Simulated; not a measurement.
**Single-point calculation of SrTiO3**

The run: single-point calculation of SrTiO3 (5 atoms in the cell). Method and program: DFT PBEsol, scalar-relativistic, plane waves, PAW, PAW set soft_1, no spin polarisation.

The structure derives from an entry of the Crystallography Open Database. Figures and captions count atoms from 1; the log counts them from 0 in places.

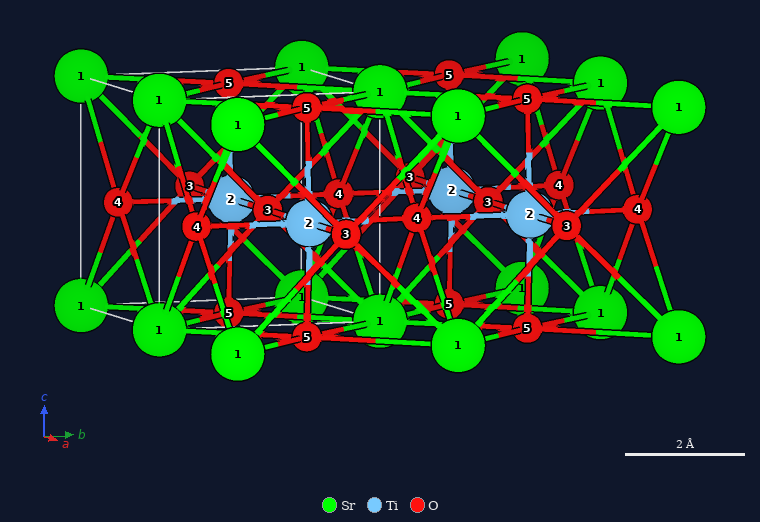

**Figure 1.** The structure (ball-and-stick view of the cell of the calculation, repeated 2 × 2 × 1, seen slightly off an axis; atoms are numbered from 1 in the order of the input). An atom can appear more than once, as a periodic image.

## Results in brief

| quantity | value |
| --- | --- |
| outcome | converged |
| space group (tolerance 0.01 Å) | Pmm2 (25) |
| electrons treated | 40 |
| free energy | −7657.2630 eV |
| Fermi energy | 10.562 eV |
| gap on the k-point mesh | 1.85 eV |
| pressure | −3.66 GPa |
| largest force (length of the vector) | 0.147 eV/Å |
| hardware | 2 threads of Arm Neoverse N1, 98 GiB of memory available, shared host |
| wall time | 33 s (CPU time 66 s) |
| peak memory | 0.47 GiB |

## Notes

The program warns: the PAW datasets were made with another functional.

## Input file
```yaml
crystal:
  lattice:
    - [3.9431369145, 0.0, 0.0]
    - [0.0, 3.9431369145, 0.0]
    - [0.0, 0.0, 3.89138154]
  atoms:
    - { symbol: Sr, position: [0.0048145112, 0.0, 0.0] }
    - { symbol: Ti, position: [0.5118852015, 0.5, 0.5] }
    - { symbol: O, position: [-0.019421961, 0.5, 0.5] }
    - { symbol: O, position: [0.4787479076, 0.0, 0.5] }
    - { symbol: O, position: [0.4787479076, 0.5, 0.0] }
basis:
  ecutwfc: 520.0
kpoints:
  mp_grid: { grid: [8, 8, 8] }
hamiltonian:
  xc: pbesol
  pseudopotentials: { kind: paw, paw: { folder: soft_1 } }
scf:
  occupations: { method: gaussian, width: 0.05 }
output:
  forces: true
  stress: true
  eigenvalues: true
  write_density: true
  write_potential: true
  elf: true
  volumetric_format: npy
```

Launched with:
```bash
dft run input.yaml --threads 2 --pin off --max-ram 4096MiB --backend cpu --events-out ev --progress --plain --runs-dir out
```

## Output
```
Warning: [file] the record states the generating functional pbe (its physics header spells it `PBE`), which answers neither for hamiltonian.xc's functional nor for the pbesol family's — results may be inconsistent (PPs are generated against a specific XC)
Warning: [file] the record states the generating functional pbe (its physics header spells it `PBE`), which answers neither for hamiltonian.xc's functional nor for the pbesol family's — results may be inconsistent (PPs are generated against a specific XC)
Warning: [file] the record states the generating functional pbe (its physics header spells it `PBE`), which answers neither for hamiltonian.xc's functional nor for the pbesol family's — results may be inconsistent (PPs are generated against a specific XC)
Engine: dft, aarch64-unknown-linux-gnu
Pseudopotentials: kind: paw
Pseudopotential: Sr, paw, valence charge 10, recommended cutoff 420 eV (normal), [file]
Pseudopotential: Ti, paw, valence charge 12, recommended cutoff 420 eV (normal), [file]
Pseudopotential: O, paw, valence charge 6, recommended cutoff 420 eV (normal), [file]
Functional definition: PBEsol
  exchange = pbesol_x
  correlation = pbesol_c
Crystal: 5 atoms, lattice volume = 60.504 Å³
Basis set: ecut = 520 eV, 1623 PW (Γ), exchange–correlation on 60×60×60 points (8 copies of the dense FFT grid, shifted against one another)
Bands: 25, of which v1, the nominal top of the filled ones, is band 20 counted from 1 (19 counted from 0)
Symmetry: 4 space group operations
Space group: Pmm2 (ITA 25), of the structure as read, at distance tolerance 3.9e-5 Å
k-points: 125 of 512 (time reversal used)
Non-local potential: Sr, projectors of the file, l = 0: 3, l = 1: 2, l = 2: 2
Non-local potential: Ti, projectors of the file, l = 0: 3, l = 1: 2, l = 2: 3, l = 3: 1
Non-local potential: O, projectors of the file, l = 0: 2, l = 1: 2, l = 2: 1
PAW form: soft (Blöchl's): semilocal exchange-correlation on the pseudo side does not see the compensation charge
PAW frozen core: Sr, regenerated for the run's functional, and the local potential with it (the file was generated under x = pbe(κ = 0.804, μ = 0.2195149727645171), c = pbe(β = 0.06672455060314922))
PAW frozen core: Ti, regenerated for the run's functional, and the local potential with it (the file was generated under x = pbe(κ = 0.804, μ = 0.2195149727645171), c = pbe(β = 0.06672455060314922))
PAW frozen core: O, regenerated for the run's functional, and the local potential with it (the file was generated under x = pbe(κ = 0.804, μ = 0.2195149727645171), c = pbe(β = 0.06672455060314922))
PAW one-centre angular grid: Sr, 110 points (default); XC on 64 Gauss nodes
PAW one-centre angular grid: Ti, 590 points (default); XC on 64 Gauss nodes
PAW one-centre angular grid: O, 110 points (default); XC on 64 Gauss nodes
Initial density: superposition of atomic densities (chi_scale 0.1, normalization cell, long waves kept (reshape's long-wave potential 0.00 eV rms))
Initial wavefunctions: pseudopotential atomic-orbital guess
Functional: x = pbesol(κ = 0.804, μ = 0.12345679012345678), c = pbesol(β = 0.046)
SCF iter   1: F=—  HF=-7657.499981 eV  |F-HF|=—  |Δ(HF+E_count)|=         —  Δρ=5.29e-2  dr2=1.39e0  ethr=3.10e-3  ⟨swp⟩=7.6  Hψ=16443  notcnv=0
preconditioner: auto → Resta (q_TF=auto, 2.546 Å⁻¹)  ε∞=5.2  [insulator: Δε(μ)=1.972 eV  Ē_g=12.719 eV  σ=0.050 eV  W_gap=1.00  n_scr=18 (ndim 8)  ℏωp=26.1 eV  f_vac=0.000  D(μ)=0.00/eV (n_scr^D=0)  ε∞_Penn≈5.2]
SCF iter   2: F=—  HF=-7657.315797 eV  |F-HF|=—  |Δ(HF+E_count)|=   1.84e-1  Δρ=2.68e-2  dr2=4.68e-1  ethr=3.10e-3  ⟨swp⟩=2.3  Hψ=5056  notcnv=0  defer=125
SCF iter   3: F=—  HF=-7657.260866 eV  |F-HF|=—  |Δ(HF+E_count)|=   5.49e-2  Δρ=7.50e-3  dr2=2.42e-2  ethr=1.17e-3  ⟨swp⟩=2.3  Hψ=5977  notcnv=0  defer=125
SCF iter   4: F=—  HF=-7657.262032 eV  |F-HF|=—  |Δ(HF+E_count)|=   1.17e-3  Δρ=2.36e-3  dr2=2.04e-3  ethr=6.04e-5  ⟨swp⟩=2.2  Hψ=5028  notcnv=0  defer=125
SCF iter   5: F=—  HF=-7657.262853 eV  |F-HF|=—  |Δ(HF+E_count)|=   8.20e-4  Δρ=3.14e-4  dr2=5.07e-5  ethr=5.11e-6  ⟨swp⟩=2.0  Hψ=5903  notcnv=0  defer=125
SCF iter   6: F=—  HF=-7657.262999 eV  |F-HF|=—  |Δ(HF+E_count)|=   1.46e-4  Δρ=8.42e-5  dr2=4.92e-6  ethr=1.27e-7  ⟨swp⟩=2.0  Hψ=5309  notcnv=0  defer=125
SCF iter   7: F=—  HF=-7657.263001 eV  |F-HF|=—  |Δ(HF+E_count)|=   2.02e-6  Δρ=2.09e-5  dr2=3.08e-7  ethr=1.23e-8  ⟨swp⟩=2.7  Hψ=5300  notcnv=0  defer=125
SCF iter   8: F=-7657.263001 eV  HF=-7657.263001 eV  |F-HF|=2.29e-8  |Δ(HF+E_count)|=   5.33e-8  Δρ=9.40e-6  dr2=4.19e-8  ethr=2.50e-10  ⟨swp⟩=16.9  Hψ=26749  notcnv=0
SCF 1 converged in 8 iterations: F = -7657.263001 eV  dr2 = 4.19e-8
  greatest PAW one-centre occupation: 0.998 electrons in one spin orbital (limit 2), on the Ti atom at site 1 (counted from 0), in its partial waves of l = 0
```

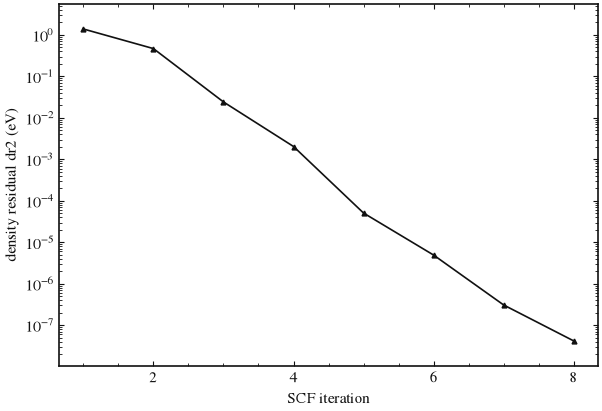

**Figure 2.** Convergence of the self-consistent field: density residual dr2 against the SCF iteration. The residual falls at every step.

```
SCF converged after 8 iterations
Free energy (F): -7657.263001 eV
Harris-Foulkes:  -7657.263001 eV  (|F-HF|=2.29e-8)
Internal energy: -7657.263001 eV  (E = F + TS)
E sigma→0 (E₀):  -7657.263001 eV
Fermi energy:    10.561774 eV
--- Per-component energies (eV) ---
  E_band       = -217.818753
  E_kinetic    = 1017.338930
  E_local      = -2478.300079  (includes V_loc(G=0)·N_el)
  E_nonlocal   = 450.676662
  E_hartree    = 855.517200
  E_xc         = -503.954998
  E_vxc        = -576.372947  (∫ρ·V_xc dr)
  E_paw        = -4125.336683  (= ΣΔE_a)
  E_vpaw       = -342.193710  (= ΣTr[D̂ρ^β])
  E_aug_tail   = 0.000599  (compensation charges beyond the density's cutoff)
  E_ewald      = -2873.584228
  E_core_change = 0.379596  (= ΣΔE_core)
  E_smearing   = -0.000000  (= −TS)
  E_closure    = -0.000000  (closes the sum)
  Σ components = -7657.263001   (vs F -7657.263001, Δ=0.00e0)
--- Forces (eV/Å), atoms counted from 1 ---
  atom   1  Sr     0.07806763     0.00000000     0.00000000
  atom   2  Ti    -0.14669272     0.00000000     0.00000000
  atom   3  O     -0.00550444     0.00000000     0.00000000
  atom   4  O      0.06241259     0.00000000     0.00000000
  atom   5  O      0.01170755     0.00000000     0.00000000
  max |Σ_I F_I| component: 9.39e-6 eV/Å
--- Stress (GPa, compression-positive) ---
       -2.863564       0.000000       0.000000
        0.000000      -5.483407       0.000000
        0.000000       0.000000      -2.634314
  P = ⅓ Tr σ = -3.6604 GPa (-36.604 kbar)
--- Band table (eV; the first three rows and the last of 125) ---
  k-point 0: bands = ["-46.4977", "-23.0263", "-22.9133", "-22.8778", "-22.8648", "-7.6902", "-6.7367", "-6.6549", "-5.0538", "-5.0355", "-5.0276", "6.7404", "6.7666", "6.8069", "8.2681", "8.3105", "8.4057", "9.0791", "9.1081", "9.1113", "11.4889", "11.7724", "11.8104", "13.9981", "14.1359"]
  k-point 1: bands = ["-46.4976", "-23.0348", "-22.9133", "-22.8760", "-22.8643", "-7.6900", "-6.7349", "-6.6609", "-5.0464", "-5.0221", "-4.9296", "6.5901", "6.7305", "6.7602", "8.0379", "8.1126", "8.3074", "8.7113", "8.9580", "9.0831", "11.7733", "11.8658", "11.9951", "14.0452", "14.5402"]
  k-point 2: bands = ["-46.4972", "-23.0563", "-22.9125", "-22.8709", "-22.8631", "-7.7435", "-6.6771", "-6.6315", "-5.0284", "-5.0056", "-4.7118", "6.0592", "6.7116", "6.7533", "7.5440", "7.7317", "7.9956", "8.0845", "8.7571", "8.9011", "11.8402", "12.5668", "12.5873", "14.0536", "15.2790"]
  k-point 124: bands = ["-46.4950", "-22.9704", "-22.9667", "-22.9448", "-22.9202", "-6.4243", "-6.3768", "-6.3534", "-5.2951", "-5.2866", "-5.2689", "4.9654", "5.4878", "5.5986", "5.8243", "5.9001", "5.9298", "9.5188", "9.5465", "9.6346", "14.0062", "14.0421", "14.0694", "16.3162", "16.4302"]
```

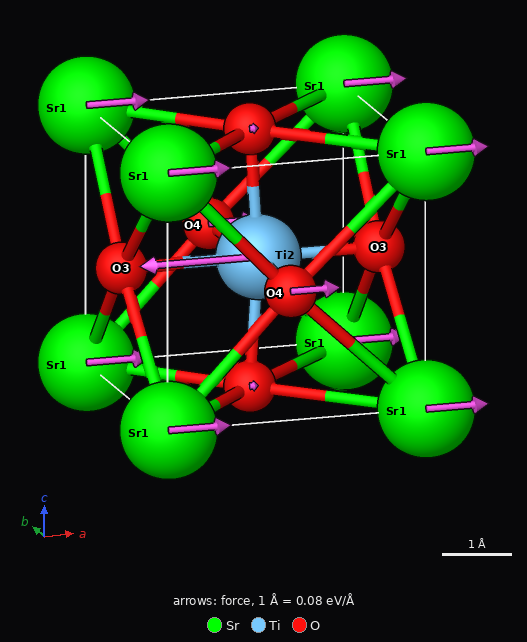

**Figure 3.** Forces on the atoms as pink arrows (ball-and-stick view of the cell of the calculation, seen slightly off an axis; atoms are numbered from 1 in the order of the input); the smallest are left out. The largest act on Ti2 (0.15 eV/Å); Sr1 (0.08 eV/Å); O4 (0.06 eV/Å). The geometry is not a stationary point of this energy.

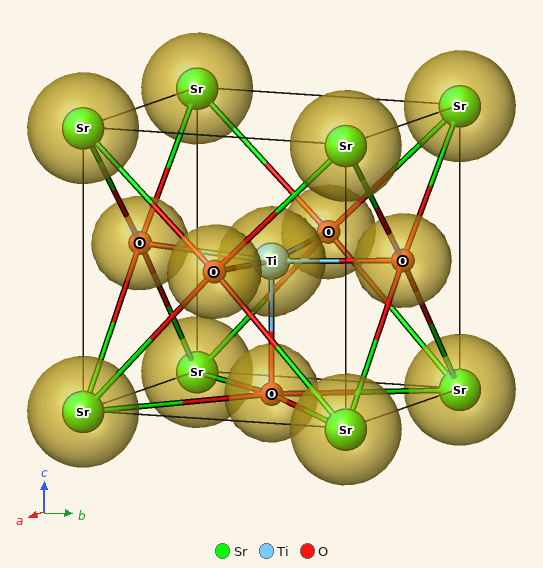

**Figure 4.** Isosurface of the valence charge density (pseudo) at 1.5 e/Å³ (yellow), seen slightly off an axis. Sticks mark near contacts. The outline is the cell set on symmetry axes. At this value the density breaks into separate islands; it holds about 60 % of the electrons treated as valence (semicore included). It is pinched off along the Ti–O (1.85 Å), Sr–O (2.70 Å), Ti–O (1.95 Å) and Ti–O (2.10 Å) contacts. On the grid the lowest density along these lines, outside the cores, is 0.95 e/Å³ (Ti–O, 1.85 Å), 0.17 e/Å³ (Sr–O, 2.70 Å), 0.73 e/Å³ (Ti–O, 1.95 Å) and 0.5 e/Å³ (Ti–O, 2.10 Å). The plotted fields are those of the smooth pseudo-waves, so they aren't physical inside the PAW spheres.

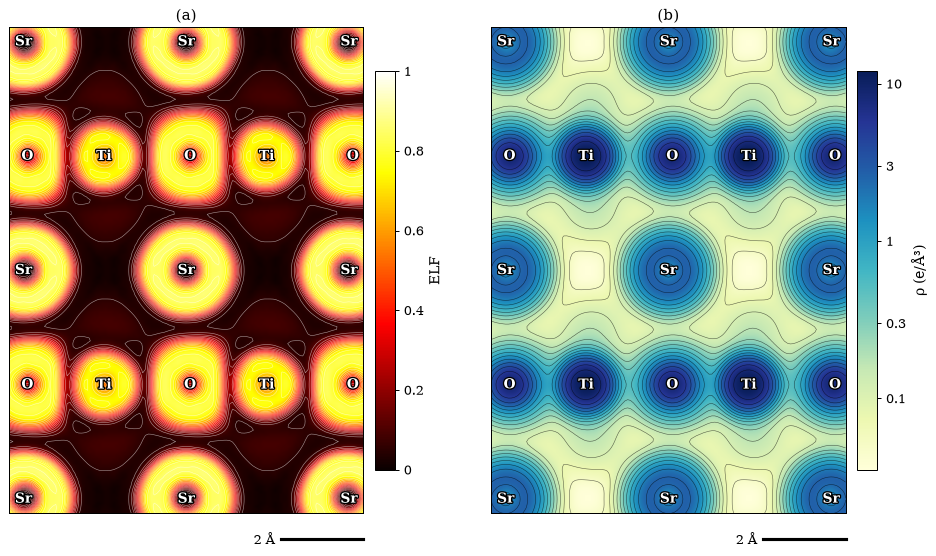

**Figure 5.** (a) ELF; (b) valence electron density on the (11̄0) plane of the conventional cell. Atoms in the plane: Sr, Ti and O. Ti–O (1.85 Å): ρ is about 0.95 e/Å³ halfway; the ELF is about 0.25 at the midpoint. Ti–O (2.10 Å): ρ is about 0.5 e/Å³ halfway; the ELF is about 0.15 at the midpoint. Sr–O (2.77 Å): the density is about 0.14 e/Å³ at the midpoint; the ELF is about 0.05 at the midpoint (a contact without a shared pair). Away from the nuclei the density in this plane falls to 0.04 e/Å³ at its lowest. The strong features right at Sr and Ti lie inside the PAW spheres (semicore, d or f shells) and say nothing about bonding.
